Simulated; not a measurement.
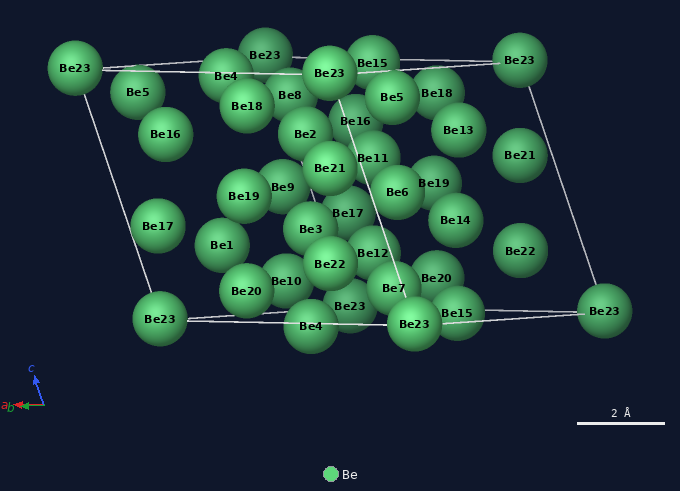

Fig. 1: The structure as given in the input (spheres-only view of the cell of the calculation, seen at an oblique angle; atoms are numbered from 1 in the order of the input).

## Nudged elastic band of Be (part 1 of 3)

System: Be (defect cell, 23 atoms in the cell).
Method: DFT PBEsol, scalar-relativistic, plane waves, PAW, no spin polarisation.

The structure derives from a Materials Project entry. It belongs to a series of runs on one base structure; here: band between the two ends. Figures and captions count atoms from 1; the log counts them from 0 in places.

**Log**
```
Warning: neb: disabling space-group detection — the band's intermediate images generally break the endpoint symmetry, so no spatial operation reduces the k-mesh or symmetrises the density, except that a semilocal band can use its path's symmetry ahead of convergence; time reversal is kept, so that k and −k are solved as one point where they differ and the mesh holds both, and exact exchange and, on two spinor components, a DFT+U term hold to it where the run has them: on two components no moment then forms, and a state that bears one, which a typed moment (crystal.atoms[].spin; refused beside efield: under a hybrid functional) reaches, can lie lower, under hf by electronvolts; crystal.symmetry.detect: false (a key that needs symmetry detection or time reversal refuses this as the deck is read) with time_reversal: false beside it drops time reversal too
Engine: dft, x86_64-unknown-linux-gnu
Pseudopotentials: kind: paw
Pseudopotential: Be, paw, valence charge 2, recommended cutoff 420 eV (normal), Be.paw
Functional definition: PBEsol
  exchange = pbesol_x
  correlation = pbesol_c
parallel-image band execution: 2 concurrent image workers
NEB image 0
Crystal: 23 atoms, lattice volume = 185.890 Å³
Basis set: ecut = 420 eV, 3647 PW (Γ), exchange–correlation on 90×90×90 points (8 copies of the dense FFT grid, shifted against one another)
Bands: 46, of which v1, the nominal top of the filled ones, is band 23 counted from 1 (22 counted from 0)
Symmetry: 1 space group operations
k-points: 76 of 144 (time reversal used)
Non-local potential: Be, projectors of the file, l = 0: 2, l = 1: 2, l = 2: 1
PAW form: soft (Blöchl's): semilocal exchange-correlation on the pseudo side does not see the compensation charge
PAW frozen core: Be, regenerated for the run's functional, and the local potential with it (the file was generated under x = pbe(κ = 0.804, μ = 0.2195149727645171), c = pbe(β = 0.06672455060314922))
PAW one-centre angular grid: Be, 110 points (default); XC on 64 Gauss nodes
Initial density: superposition of atomic densities (neutral atoms: chi_scale 0, normalization atom), corrected by the library's trained network
Initial wavefunctions: pseudopotential atomic-orbital guess
Functional: x = pbesol(κ = 0.804, μ = 0.12345679012345678), c = pbesol(β = 0.046)
SCF iter   1: F=—  HF=-2076.562206 eV  |F-HF|=—  |Δ(HF+E_count)|=         —  Δρ=2.78e-3  dr2=4.93e-2  ethr=1.77e-3  ⟨swp⟩=8.6  Hψ=22320  notcnv=0  defer=310
preconditioner: auto → Kerker (q_TF=auto, 2.162 Å⁻¹)  [metal: Δε(μ)=0.004 eV  Ē_g=9.243 eV  σ=0.100 eV  W_gap=0.02  n_scr=26 (ndim 8)  ℏωp=18.5 eV  f_vac=0.000  D(μ)=2.37/eV (n_scr^D=12)]
SCF iter   2: F=—  HF=-2076.553601 eV  |F-HF|=—  |Δ(HF+E_count)|=   8.60e-3  Δρ=1.68e-3  dr2=1.82e-2  ethr=1.07e-4  ⟨swp⟩=1.4  Hψ=4226  notcnv=0  defer=383
SCF iter   3: F=—  HF=-2076.548232 eV  |F-HF|=—  |Δ(HF+E_count)|=   5.37e-3  Δρ=2.01e-4  dr2=1.47e-4  ethr=3.96e-5  ⟨swp⟩=2.0  Hψ=3430  notcnv=0  defer=383
SCF iter   4: F=—  HF=-2076.548183 eV  |F-HF|=—  |Δ(HF+E_count)|=   4.89e-5  Δρ=3.94e-5  dr2=3.66e-6  ethr=3.20e-7  ⟨swp⟩=2.0  Hψ=3786  notcnv=0  defer=383
SCF iter   5: F=—  HF=-2076.548173 eV  |F-HF|=—  |Δ(HF+E_count)|=   1.06e-5  Δρ=7.58e-6  dr2=1.13e-7  ethr=7.95e-9  ⟨swp⟩=2.4  Hψ=4107  notcnv=0  defer=385
SCF iter   6: F=-2076.548173 eV  HF=-2076.548173 eV  |F-HF|=1.54e-10  |Δ(HF+E_count)|=   1.51e-8  Δρ=7.91e-7  dr2=1.25e-9  ethr=2.17e-10  ⟨swp⟩=3.1  Hψ=7324  notcnv=0
SCF 1 converged in 6 iterations: F = -2076.548173 eV  dr2 = 1.25e-9
  greatest PAW one-centre occupation: 0.366 electrons in one spin orbital (limit 2), on the Be atom at site 17 (counted from 0), in its partial waves of l = 0
NSCF: frozen V_eff on 76 k-points
NEB image 4
SCF iter   1: F=—  HF=-2076.562194 eV  |F-HF|=—  |Δ(HF+E_count)|=         —  Δρ=2.78e-3  dr2=4.92e-2  ethr=1.77e-3  ⟨swp⟩=8.7  Hψ=22307  notcnv=0  defer=305
preconditioner: auto → Kerker (q_TF=auto, 2.162 Å⁻¹)  [metal: Δε(μ)=0.004 eV  Ē_g=9.244 eV  σ=0.100 eV  W_gap=0.02  n_scr=26 (ndim 8)  ℏωp=18.5 eV  f_vac=0.000  D(μ)=2.37/eV (n_scr^D=12)]
SCF iter   2: F=—  HF=-2076.553583 eV  |F-HF|=—  |Δ(HF+E_count)|=   8.61e-3  Δρ=1.68e-3  dr2=1.82e-2  ethr=1.07e-4  ⟨swp⟩=1.4  Hψ=4225  notcnv=0  defer=373
SCF iter   3: F=—  HF=-2076.548210 eV  |F-HF|=—  |Δ(HF+E_count)|=   5.37e-3  Δρ=2.02e-4  dr2=1.46e-4  ethr=3.96e-5  ⟨swp⟩=2.0  Hψ=3450  notcnv=0  defer=373
SCF iter   4: F=—  HF=-2076.548165 eV  |F-HF|=—  |Δ(HF+E_count)|=   4.55e-5  Δρ=3.86e-5  dr2=3.45e-6  ethr=3.18e-7  ⟨swp⟩=2.0  Hψ=3791  notcnv=0  defer=373
SCF iter   5: F=—  HF=-2076.548173 eV  |F-HF|=—  |Δ(HF+E_count)|=   8.06e-6  Δρ=7.64e-6  dr2=1.12e-7  ethr=7.50e-9  ⟨swp⟩=2.4  Hψ=4124  notcnv=0  defer=377
SCF iter   6: F=-2076.548173 eV  HF=-2076.548173 eV  |F-HF|=1.81e-10  |Δ(HF+E_count)|=   1.58e-8  Δρ=7.73e-7  dr2=1.21e-9  ethr=2.17e-10  ⟨swp⟩=3.0  Hψ=7323  notcnv=0
SCF 2 converged in 6 iterations: F = -2076.548173 eV  dr2 = 1.21e-9
  greatest PAW one-centre occupation: 0.366 electrons in one spin orbital (limit 2), on the Be atom at site 14 (counted from 0), in its partial waves of l = 0
NSCF: frozen V_eff on 76 k-points
NEB end point (image 0): max|allowed force component| = 9.620e-3 eV/Å (the criterion of neb.relax_end_points is 1.000e-2)
NEB end point (image 4): max|allowed force component| = 9.619e-3 eV/Å (the criterion of neb.relax_end_points is 1.000e-2)
NEB image 1
SCF iter   1: F=—  HF=-2076.247240 eV  |F-HF|=—  |Δ(HF+E_count)|=         —  Δρ=2.79e-3  dr2=4.36e-2  ethr=1.77e-3  ⟨swp⟩=8.4  Hψ=22102  notcnv=0  defer=348
preconditioner: auto → Kerker (q_TF=auto, 2.162 Å⁻¹)  [metal: Δε(μ)=0.035 eV  Ē_g=9.225 eV  σ=0.100 eV  W_gap=0.20  n_scr=26 (ndim 8)  ℏωp=18.5 eV  f_vac=0.000  D(μ)=1.86/eV (n_scr^D=8)]
SCF iter   2: F=—  HF=-2076.239620 eV  |F-HF|=—  |Δ(HF+E_count)|=   7.62e-3  Δρ=1.68e-3  dr2=1.60e-2  ethr=9.48e-5  ⟨swp⟩=1.3  Hψ=4226  notcnv=0  defer=416
SCF iter   3: F=—  HF=-2076.234789 eV  |F-HF|=—  |Δ(HF+E_count)|=   4.83e-3  Δρ=1.81e-4  dr2=1.12e-4  ethr=3.47e-5  ⟨swp⟩=2.1  Hψ=3419  notcnv=0  defer=416
SCF iter   4: F=—  HF=-2076.234747 eV  |F-HF|=—  |Δ(HF+E_count)|=   4.18e-5  Δρ=3.75e-5  dr2=3.28e-6  ethr=2.42e-7  ⟨swp⟩=2.0  Hψ=3825  notcnv=0  defer=416
SCF iter   5: F=—  HF=-2076.234777 eV  |F-HF|=—  |Δ(HF+E_count)|=   3.04e-5  Δρ=6.38e-6  dr2=7.54e-8  ethr=7.13e-9  ⟨swp⟩=2.4  Hψ=4091  notcnv=0  defer=417
SCF iter   6: F=-2076.234777 eV  HF=-2076.234777 eV  |F-HF|=2.30e-10  |Δ(HF+E_count)|=   1.44e-9  Δρ=7.59e-7  dr2=1.25e-9  ethr=1.64e-10  ⟨swp⟩=2.0  Hψ=7885  notcnv=0
SCF 3 converged in 6 iterations: F = -2076.234777 eV  dr2 = 1.25e-9
  greatest PAW one-centre occupation: 0.384 electrons in one spin orbital (limit 2), on the Be atom at site 0 (counted from 0), in its partial waves of l = 0
NEB image 2
SCF iter   1: F=—  HF=-2075.962962 eV  |F-HF|=—  |Δ(HF+E_count)|=         —  Δρ=2.84e-3  dr2=4.06e-2  ethr=1.77e-3  ⟨swp⟩=8.2  Hψ=22086  notcnv=0  defer=329
preconditioner: auto → Kerker (q_TF=auto, 2.162 Å⁻¹)  [metal: Δε(μ)=0.045 eV  Ē_g=9.212 eV  σ=0.100 eV  W_gap=0.25  n_scr=26 (ndim 8)  ℏωp=18.5 eV  f_vac=0.000  D(μ)=1.79/eV (n_scr^D=8)]
SCF iter   2: F=—  HF=-2075.956111 eV  |F-HF|=—  |Δ(HF+E_count)|=   6.85e-3  Δρ=1.71e-3  dr2=1.47e-2  ethr=8.82e-5  ⟨swp⟩=1.2  Hψ=4235  notcnv=0  defer=408
SCF iter   3: F=—  HF=-2075.951596 eV  |F-HF|=—  |Δ(HF+E_count)|=   4.52e-3  Δρ=1.63e-4  dr2=7.34e-5  ethr=3.19e-5  ⟨swp⟩=2.3  Hψ=3583  notcnv=0  defer=408
SCF iter   4: F=—  HF=-2075.951593 eV  |F-HF|=—  |Δ(HF+E_count)|=   2.69e-6  Δρ=2.98e-5  dr2=2.12e-6  ethr=1.60e-7  ⟨swp⟩=2.2  Hψ=3958  notcnv=0  defer=408
iter 5 did not close the SCF: its close was put off for the readings that it lacked (scf_convergence_deferred on its scf_iter line)
SCF iter   5: F=-2075.951592 eV  HF=-2075.951592 eV  |F-HF|=1.26e-8  |Δ(HF+E_count)|=   4.23e-7  Δρ=4.45e-6  dr2=4.02e-8  ethr=4.60e-9  ⟨swp⟩=2.4  Hψ=4022  notcnv=0  defer=408
SCF iter   6: F=-2075.951592 eV  HF=-2075.951592 eV  |F-HF|=2.81e-10  |Δ(HF+E_count)|=   5.15e-9  Δρ=6.35e-7  dr2=9.09e-10  ethr=8.74e-11  ⟨swp⟩=1.9  Hψ=7853  notcnv=0
SCF 4 converged in 6 iterations: F = -2075.951592 eV  dr2 = 9.09e-10
  greatest PAW one-centre occupation: 0.407 electrons in one spin orbital (limit 2), on the Be atom at site 0 (counted from 0), in its partial waves of l = 0
NEB image 3
SCF iter   1: F=—  HF=-2076.247348 eV  |F-HF|=—  |Δ(HF+E_count)|=         —  Δρ=2.79e-3  dr2=4.36e-2  ethr=1.77e-3  ⟨swp⟩=8.5  Hψ=22200  notcnv=0  defer=342
preconditioner: auto → Kerker (q_TF=auto, 2.162 Å⁻¹)  [metal: Δε(μ)=0.036 eV  Ē_g=9.225 eV  σ=0.100 eV  W_gap=0.20  n_scr=26 (ndim 8)  ℏωp=18.5 eV  f_vac=0.000  D(μ)=1.86/eV (n_scr^D=8)]
SCF iter   2: F=—  HF=-2076.239611 eV  |F-HF|=—  |Δ(HF+E_count)|=   7.74e-3  Δρ=1.68e-3  dr2=1.60e-2  ethr=9.48e-5  ⟨swp⟩=1.3  Hψ=4210  notcnv=0  defer=411
SCF iter   3: F=—  HF=-2076.234779 eV  |F-HF|=—  |Δ(HF+E_count)|=   4.83e-3  Δρ=1.81e-4  dr2=1.11e-4  ethr=3.47e-5  ⟨swp⟩=2.1  Hψ=3419  notcnv=0  defer=411
SCF iter   4: F=—  HF=-2076.234739 eV  |F-HF|=—  |Δ(HF+E_count)|=   4.00e-5  Δρ=3.74e-5  dr2=3.27e-6  ethr=2.41e-7  ⟨swp⟩=2.0  Hψ=3824  notcnv=0  defer=411
SCF iter   5: F=—  HF=-2076.234777 eV  |F-HF|=—  |Δ(HF+E_count)|=   3.85e-5  Δρ=6.43e-6  dr2=7.73e-8  ethr=7.11e-9  ⟨swp⟩=2.5  Hψ=4112  notcnv=0  defer=411
SCF iter   6: F=-2076.234777 eV  HF=-2076.234777 eV  |F-HF|=2.64e-10  |Δ(HF+E_count)|=   1.16e-9  Δρ=7.52e-7  dr2=1.26e-9  ethr=1.68e-10  ⟨swp⟩=2.0  Hψ=7900  notcnv=0
SCF 5 converged in 6 iterations: F = -2076.234777 eV  dr2 = 1.26e-9
NEB iter   1: max|band force component| = 6.168e-1 eV/Å  barrier→ = 0.5966 eV  barrier← = 0.5966 eV  CI = image 2  Δτ_max = 0.0379 Å  (30 SCF iters)
NEB image 1
Initial density: handed on by an earlier stage of this run
Initial wavefunctions: those handed on with the density
iter 1 solved again at ethr=4.04e-5 eV; its pass at ethr=3.10e-3 eV (dr2=1.86e-2 eV) is discarded
SCF iter   1: F=—  HF=-2076.316128 eV  |F-HF|=—  |Δ(HF+E_count)|=         —  Δρ=2.15e-3  dr2=1.84e-2  ethr=4.04e-5  ⟨swp⟩=4.0  Hψ=15366  notcnv=0  defer=3
preconditioner: auto → Kerker (q_TF=auto, 2.162 Å⁻¹)  [metal: Δε(μ)=0.027 eV  Ē_g=9.219 eV  σ=0.100 eV  W_gap=0.15  n_scr=26 (ndim 8)  ℏωp=18.5 eV  f_vac=0.000  D(μ)=1.92/eV (n_scr^D=8)]
SCF iter   2: F=—  HF=-2076.312249 eV  |F-HF|=—  |Δ(HF+E_count)|=   3.88e-3  Δρ=1.25e-3  dr2=6.21e-3  ethr=4.01e-5  ⟨swp⟩=1.0  Hψ=3568  notcnv=0
SCF iter   3: F=—  HF=-2076.310170 eV  |F-HF|=—  |Δ(HF+E_count)|=   2.08e-3  Δρ=8.95e-5  dr2=2.33e-5  ethr=1.35e-5  ⟨swp⟩=2.8  Hψ=5019  notcnv=0
SCF iter   4: F=—  HF=-2076.310163 eV  |F-HF|=—  |Δ(HF+E_count)|=   7.50e-6  Δρ=9.60e-6  dr2=2.55e-7  ethr=5.06e-8  ⟨swp⟩=2.7  Hψ=5154  notcnv=0
SCF iter   5: F=-2076.310163 eV  HF=-2076.310163 eV  |F-HF|=3.86e-9  |Δ(HF+E_count)|=   5.60e-8  Δρ=2.01e-6  dr2=9.41e-9  ethr=2.17e-10  ⟨swp⟩=3.9  Hψ=7933  notcnv=0
SCF 6 converged in 5 iterations: F = -2076.310163 eV  dr2 = 9.41e-9
  greatest PAW one-centre occupation: 0.379 electrons in one spin orbital (limit 2), on the Be atom at site 0 (counted from 0), in its partial waves of l = 0
NEB image 2
iter 1 solved again at ethr=7.93e-5 eV; its pass at ethr=3.10e-3 eV (dr2=3.65e-2 eV) is discarded
SCF iter   1: F=—  HF=-2076.098394 eV  |F-HF|=—  |Δ(HF+E_count)|=         —  Δρ=2.93e-3  dr2=3.58e-2  ethr=7.93e-5  ⟨swp⟩=3.9  Hψ=15550  notcnv=0  defer=9
preconditioner: auto → Kerker (q_TF=auto, 2.162 Å⁻¹)  [metal: Δε(μ)=0.031 eV  Ē_g=9.208 eV  σ=0.100 eV  W_gap=0.17  n_scr=26 (ndim 8)  ℏωp=18.5 eV  f_vac=0.000  D(μ)=1.77/eV (n_scr^D=8)]
SCF iter   2: F=—  HF=-2076.090937 eV  |F-HF|=—  |Δ(HF+E_count)|=   7.46e-3  Δρ=1.66e-3  dr2=1.13e-2  ethr=7.79e-5  ⟨swp⟩=1.0  Hψ=3592  notcnv=0  defer=2
SCF iter   3: F=—  HF=-2076.087357 eV  |F-HF|=—  |Δ(HF+E_count)|=   3.58e-3  Δρ=1.21e-4  dr2=3.54e-5  ethr=2.46e-5  ⟨swp⟩=2.7  Hψ=4804  notcnv=0  defer=2
SCF iter   4: F=—  HF=-2076.087356 eV  |F-HF|=—  |Δ(HF+E_count)|=   5.11e-7  Δρ=1.21e-5  dr2=5.43e-7  ethr=7.70e-8  ⟨swp⟩=2.4  Hψ=5050  notcnv=0  defer=2
SCF iter   5: F=-2076.087356 eV  HF=-2076.087356 eV  |F-HF|=1.33e-8  |Δ(HF+E_count)|=   1.40e-7  Δρ=2.87e-6  dr2=2.60e-8  ethr=2.17e-10  ⟨swp⟩=4.0  Hψ=8786  notcnv=0
SCF 7 converged in 5 iterations: F = -2076.087356 eV  dr2 = 2.60e-8
  greatest PAW one-centre occupation: 0.397 electrons in one spin orbital (limit 2), on the Be atom at site 0 (counted from 0), in its partial waves of l = 0
NEB image 3
iter 1 solved again at ethr=4.04e-5 eV; its pass at ethr=3.10e-3 eV (dr2=1.86e-2 eV) is discarded
```

Run time: the PBEsol path search behind this (23 atoms in its input) took 2.7 min of wall time on 4 threads of Intel Xeon Platinum 8259CL (Skylake/Cascade Lake), with a peak memory of 2.1 GiB. Launch command: `dft run input.yaml --threads 4 --pin off --max-ram 9216MiB --backend cpu --events-out ev --progress --plain --runs-dir out`. The host was shared, and the program was a development build.
